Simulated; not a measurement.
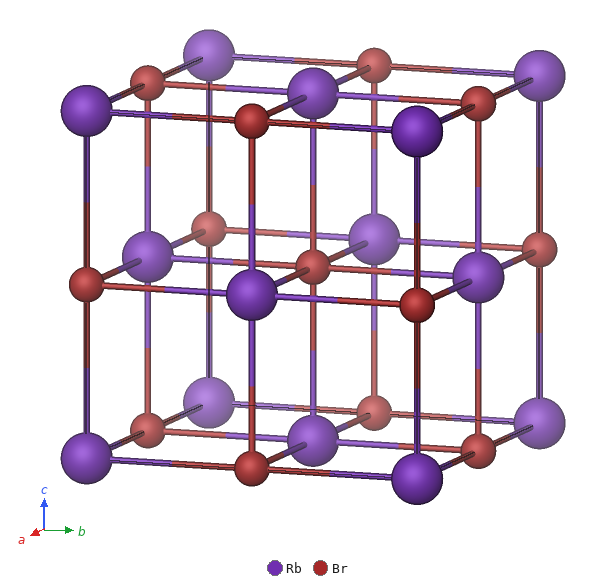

Drawn in the ball-and-stick manner and seen slightly off an axis. The lines enclose the conventional unit cell; boundary atoms appear with their images. Cell: a = 6.922 Å, b = 6.922 Å, c = 6.922 Å, α = 90.00°, β = 90.00°, γ = 90.00°.

In words:

- The formula is RbBr.
- It belongs to space group Fm-3m (No. 225) and has a face-centred cubic lattice.
- The structure is of the kind named rock salt (NaCl type).
- The cell has 8 atoms, namely 4 Rb, 4 Br.
- Rb is surrounded by six Br in an octahedral arrangement at about 3.5 Å. The coordination shell of Br holds six Rb in an octahedral arrangement at about 3.5 Å.
- The bonds build a three-dimensional framework.

It goes back to a structure as deposited in the Crystallography Open Database. Earlier steps of the study may have refined or changed the cell and positions. It was run through an electronic-structure code as a DFT input.

Run time: the run behind this (2 atoms in its input) took 70 s of wall time on 2 threads of Arm Neoverse V1, with a peak memory of 0.42 GiB. The host was shared, and the program was a development build.
